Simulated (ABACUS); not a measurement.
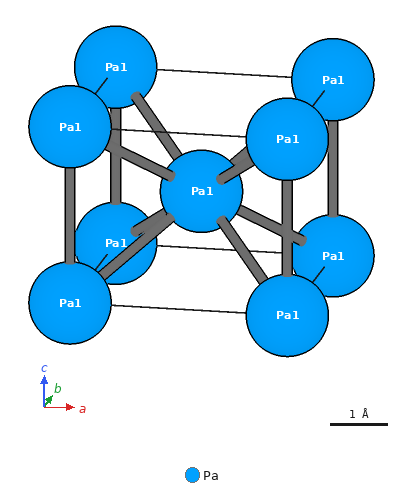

Fig. 1: The input geometry (ball-and-stick view of the cell 2 times as large as that of the calculation, set on its symmetry axes, seen slightly off an axis; atoms are numbered from 1 in the order of the input).

**Geometry relaxation, with input and output: Pa (part 1 of 3)**

- system: Pa (I4/mmm, 1 atom in the cell)
- method: Kohn-Sham DFT of a periodic cell, PBE, unnamed-code NC PBE, unnamed-code NC actinides, no spin polarisation (ABACUS 3.10.1)

The structure derives from an entry of the Crystallography Open Database.

**The input**
```
INPUT_PARAMETERS
suffix              Pa
calculation         cell-relax
basis_type          lcao
pseudo_dir          ./
orbital_dir         ./
symmetry            1
dft_functional      pbe
ecutwfc             100
pseudo_rcut         10
nspin               1
nbands              16
ks_solver           genelpa
smearing_method     fd
smearing_sigma      0.00367493
scf_thr             1e-07
scf_nmax            100
mixing_type         broyden
mixing_beta         0.7
cal_force           1
cal_stress          1
out_mul             1
relax_nmax          60
force_thr_ev        0.01
relax_method        cg
out_stru            1
stress_thr          1
```

**File STRU**
```
ATOMIC_SPECIES
Pa 231.0359 Pa.upf

NUMERICAL_ORBITAL
Pa_confined-atom_8au_2s1p2d1f.orb

LATTICE_CONSTANT
6.0718678042

LATTICE_VECTORS
-0.6107819932 0.6107819932 0.5038756927
0.6107819932 -0.6107819932 0.5038756927
0.6107819932 0.6107819932 -0.5038756927

ATOMIC_POSITIONS
Cartesian

Pa
0.0
1
0.0000000000 0.0000000000 0.0000000000 1 1 1
```

**File KPT**
```
K_POINTS
0
Gamma
10 10 10 0 0 0
```

Run on 4 threads of AMD EPYC (Zen 5), 16 GiB of memory available, shared host.

Run as:
```bash
OMP_NUM_THREADS=1 mpirun -np 4 abacus > log
```

**Output**
```
ABACUS v3.10.1

               Atomic-orbital Based Ab-initio Computation at UStc

 ------------------------------------------------------------------------------------

 READING GENERAL INFORMATION
                           global_out_dir = OUT.Pa/
                           global_in_card = INPUT
                               pseudo_dir = ./
                              orbital_dir = ./
                                    DSIZE = 4
                                    GSIZE = 1

 READING UNITCELL INFORMATION
                                    ntype = 1
                  lattice constant (Bohr) = 6.07187
              lattice constant (Angstrom) = 3.21309

 READING ATOM TYPE 1
                               atom label = Pa
                      L=0, number of zeta = 2
                      L=1, number of zeta = 1
                      L=2, number of zeta = 2
                      L=3, number of zeta = 1
             number of atom for this type = 1

                        TOTAL ATOM NUMBER = 1
CARTESIAN COORDINATES ( UNIT =       6.071867804200 Bohr ).
    atom                   x                   y                   z     mag                  vx                  vy                  vz
tauc_Pa1            0.0000000000        0.0000000000        0.0000000000  0.0000        0.0000000000        0.0000000000        0.0000000000

                          Volume (Bohr^3) = 168.315
                             Volume (A^3) = 24.9417

 Lattice vectors: (Cartesian coordinate: in unit of a_0)
            -0.610782           +0.610782           +0.503876
            +0.610782           -0.610782           +0.503876
            +0.610782           +0.610782           -0.503876
 Reciprocal vectors: (Cartesian coordinate: in unit of 2 pi/a_0)
                   +0           +0.818623           +0.992308
            +0.818623                  +0           +0.992308
            +0.818623           +0.818623                  +0
 The esolver type has been set to : ksdft_lcao

                PAO radial cut off (Bohr) = 10

 Read in pseudopotential file is Pa.upf
                     pseudopotential type = NC
          exchange-correlation functional = PBE
                 nonlocal core correction = 1
                        valence electrons = 23
                                     lmax = 3
                           number of zeta = 6
                     number of projectors = 8
                           L of projector = 0
                           L of projector = 0
                           L of projector = 1
                           L of projector = 1
                           L of projector = 2
                           L of projector = 2
                           L of projector = 3
                           L of projector = 3
     initial pseudo atomic orbital number = 22

 SETUP THE ELECTRONS NUMBER
            electron number of element Pa = 23
      total electron number of element Pa = 23
            AUTOSET number of electrons:  = 23
                           occupied bands = 12
                                   NLOCAL = 22
                                   NBANDS = 16
                                   NBANDS = 16
                                   NLOCAL = 22

%%%%%%%%%%%%%%%%%%%%%%%%%%%%%%%%%%%%%%%%%%%%%%%%%%%%%%%%%%%%%%%%%%%%%%%%%%%%%%%%%%%%%%%%%%%%%%%%%%%%%%%%%%
 Warning: the number of valence electrons in pseudopotential > 5 for Pa: [Rn] 5f2 6d1 7s2
 Pseudopotentials with additional electrons can yield (more) accurate outcomes, but may be less efficient.
 If you're confident that your chosen pseudopotential is appropriate, you can safely ignore this warning.
%%%%%%%%%%%%%%%%%%%%%%%%%%%%%%%%%%%%%%%%%%%%%%%%%%%%%%%%%%%%%%%%%%%%%%%%%%%%%%%%%%%%%%%%%%%%%%%%%%%%%%%%%%

 SETUP THE PLANE WAVE BASIS
 energy cutoff for charge/potential (unit:Ry) = 400
            fft grid for charge/potential = [ 40, 40, 40 ]
                        fft grid division = [ 5, 5, 5 ]
        big fft grid for charge/potential = [ 8, 8, 8 ]
                                     nbxx = 128
                                     nrxx = 16000

 SETUP PLANE WAVES FOR CHARGE/POTENTIAL
                    number of plane waves = 22823
                         number of sticks = 1027

 PARALLEL PW FOR CHARGE/POTENTIAL
     PROC   COLUMNS(POT)             PW
        1            256           5705
        2            257           5706
        3            257           5706
        4            257           5706
 --------------- sum -------------------
        4           1027          22823
                            number of |g| = 1212
                                  max |g| = 373.269
                                  min |g| = 1.34029

----------- Double Check Mixing Parameters Begin ------------
mixing_type: broyden
mixing_beta: 0.7
mixing_gg0: 1
mixing_gg0_min: 0.1
mixing_ndim: 8
----------- Double Check Mixing Parameters End ------------

 LATTICE VECTORS: (CARTESIAN COORDINATE: IN UNIT OF A0)
            -0.610782           +0.610782           +0.503876
            +0.610782           -0.610782           +0.503876
            +0.610782           +0.610782           -0.503876
                       right hand lattice = 1
                                   NORM_A = 1
                                   NORM_B = 1
                                   NORM_C = 1
                           ALPHA (DEGREE) = 104.708
                           BETA  (DEGREE) = 104.708
                           GAMMA (DEGREE) = 119.487

 The lattice vectors have been changed (STRU_SIMPLE.cif)

(for optimal symmetric configuration:)
                             BRAVAIS TYPE = 6
                     BRAVAIS LATTICE NAME = 06. Tetrogonal I (body-centered)
                                    ibrav = 6
                                    IBRAV = 6
                                  BRAVAIS = BODY CENTERED TETROGONAL CELL
                       LATTICE CONSTANT A = 1.22156
                                C/A RATIO = 0.824968
Original cell was already a primitive cell.
                        ROTATION MATRICES = 16
              PURE POINT GROUP OPERATIONS = 16
                   SPACE GROUP OPERATIONS = 16
                              POINT GROUP = D_4h
               POINT GROUP IN SPACE GROUP = D_4h

 SETUP K-POINTS
                                    nspin = 1
                   Input type of k points = Monkhorst-Pack(Gamma)
                                   nkstot = 1000
                       right hand lattice = 1
(for reciprocal lattice: )
                             BRAVAIS TYPE = 6
                     BRAVAIS LATTICE NAME = 06. Tetrogonal I (body-centered)
                                    ibrav = 6
                       right hand lattice = 1
(for k-lattice: )
                             BRAVAIS TYPE = 6
                     BRAVAIS LATTICE NAME = 06. Tetrogonal I (body-centered)
                                    ibrav = 6
                       right hand lattice = 1
                        ROTATION MATRICES = 16
                               nkstot_ibz = 102
K-POINTS REDUCTION ACCORDING TO SYMMETRY
     IBZ    DIRECT_X    DIRECT_Y    DIRECT_Z  WEIGHT  ibz2bz
       1  0.00000000  0.00000000  0.00000000  0.0010       0
       2 -0.10000000  0.00000000  0.10000000  0.0080       1
       3 -0.20000000  0.00000000  0.20000000  0.0080       2
       4 -0.30000000  0.00000000  0.30000000  0.0080       3
       5 -0.40000000  0.00000000  0.40000000  0.0080       4
       6  0.50000000  0.00000000  0.50000000  0.0040       5
       7  0.10000000  0.10000000 -0.20000000  0.0080      11
       8 -0.10000000 -0.20000000  0.30000000  0.0160      12
       9 -0.10000000 -0.30000000  0.40000000  0.0160      13
      10  0.40000000  0.10000000  0.50000000  0.0160      14
      11  0.50000000  0.10000000  0.40000000  0.0160      15
      12 -0.40000000  0.10000000  0.30000000  0.0160      16
      13 -0.10000000  0.30000000 -0.20000000  0.0160      17
      14 -0.20000000  0.10000000  0.10000000  0.0160      18
      15 -0.10000000  0.10000000  0.00000000  0.0040      19
      16 -0.20000000 -0.20000000  0.40000000  0.0080      22
      17  0.30000000  0.20000000  0.50000000  0.0160      23
      18  0.40000000  0.20000000  0.40000000  0.0160      24
      19  0.50000000  0.20000000  0.30000000  0.0160      25
      20 -0.20000000  0.40000000 -0.20000000  0.0160      26
      21 -0.20000000  0.30000000 -0.10000000  0.0160      27
      22 -0.20000000  0.20000000  0.00000000  0.0040      28
      23  0.30000000  0.30000000  0.40000000  0.0080      33
      24  0.40000000  0.30000000  0.30000000  0.0160      34
      25  0.50000000  0.30000000  0.20000000  0.0160      35
      26 -0.40000000  0.30000000  0.10000000  0.0160      36
      27 -0.30000000  0.30000000  0.00000000  0.0040      37
      28  0.40000000  0.40000000  0.20000000  0.0080      44
      29  0.50000000  0.40000000  0.10000000  0.0160      45
      30 -0.40000000  0.40000000  0.00000000  0.0040      46
[... 72 further k points ...]

                               nkstot now = 102
[... K-POINTS DIRECT COORDINATES: 102 rows ...]

           k-point number in this process = 102
       minimum distributed K point number = 102
[... stars of the k points ...]

[... K-POINTS CARTESIAN COORDINATES: 102 rows ...]

[... K-POINTS DIRECT COORDINATES: 102 rows ...]

 SETUP PLANE WAVES FOR WAVE FUNCTIONS
     energy cutoff for wavefunc (unit:Ry) = 100
              fft grid for wave functions = [ 40, 40, 40 ]
                    number of plane waves = 4471
                         number of sticks = 349

 PARALLEL PW FOR WAVE FUNCTIONS
     PROC   COLUMNS(POT)             PW
        1             88           1118
        2             88           1118
        3             86           1118
        4             87           1117
 --------------- sum -------------------
        4            349           4471

 SET NONLOCAL PSEUDOPOTENTIAL PROJECTORS
 max number of nonlocal projetors among all species is 8

 -------------------------------------------
 STEP OF RELAXATION : 1
 -------------------------------------------

 SETUP SEARCHING RADIUS FOR PROGRAM TO SEARCH ADJACENT ATOMS
                  longest orb rcut (Bohr) = 8
   longest nonlocal projector rcut (Bohr) = 2.18
                     search radius (Bohr) = 20.4
              searching radius is (Bohr)) = 20.4
         searching radius unit is (Bohr)) = 6.07
                         PeriodicBoundary = 1
                        Radius(unit:lat0) = 3.35
                                   glayer = [ 6, 6, 5 ]
                             glayer_minus = [ 5, 5, 4 ]

Find the coordinate range of the input atom(unit:lat0).
                                  min_tau = [ -8.55, -8.55, -7.05 ]
                                  max_tau = [ 8.55, 8.55, 7.05 ]
                                BoxNumber = [ 11, 11, 9 ]

 SETUP EXTENDED REAL SPACE GRID FOR GRID INTEGRATION
                          real space grid = [ 40, 40, 40 ]
                 big cell numbers in grid = [ 8, 8, 8 ]
             meshcell numbers in big cell = [ 5, 5, 5 ]
                        extended fft grid = [ 14, 14, 13 ]
                dimension of extened grid = [ 37, 37, 35 ]
                            UnitCellTotal = 125
              Atom number in sub-FFT-grid = 1
    Local orbitals number in sub-FFT-grid = 22
                                ParaV.nnr = 13673
                                 init_chg = atomic

 LCAO ALGORITHM --------------- ION=   1  ELEC=   1--------------------------------

 Density error is 0.0776546160511
----------------------------------------------------------
     Energy           Rydberg                 eV
----------------------------------------------------------
 E_KohnSham     -386.5078964640      -5258.7097139047
 E_Harris       -394.7338110000      -5370.6290228547
 E_Fermi        1.8964721934         25.8028279289
----------------------------------------------------------

 LCAO ALGORITHM --------------- ION=   1  ELEC=   2--------------------------------

 Density error is 0.0205929214031
----------------------------------------------------------
     Energy           Rydberg                 eV
----------------------------------------------------------
 E_KohnSham     -386.5832587073      -5259.7350698280
 E_Harris       -384.5893591035      -5232.6066739761
 E_Fermi        1.7609795815         23.9593563696
----------------------------------------------------------

 LCAO ALGORITHM --------------- ION=   1  ELEC=   3--------------------------------

 Density error is 0.00598545668498
----------------------------------------------------------
     Energy           Rydberg                 eV
----------------------------------------------------------
 E_KohnSham     -386.5889280978      -5259.8122058430
 E_Harris       -387.0313306122      -5265.8314008472
 E_Fermi        1.7920113546         24.3815653030
----------------------------------------------------------

 LCAO ALGORITHM --------------- ION=   1  ELEC=   4--------------------------------

 Density error is 0.00350191173184
----------------------------------------------------------
     Energy           Rydberg                 eV
----------------------------------------------------------
 E_KohnSham     -386.5891931168      -5259.8158116103
 E_Harris       -386.2304212451      -5254.9344698738
 E_Fermi        1.7812440983         24.2350692661
----------------------------------------------------------

 LCAO ALGORITHM --------------- ION=   1  ELEC=   5--------------------------------
```

Hardware: 4 MPI ranks of AMD EPYC 9R45 (Zen 5). The machine was shared with other jobs.
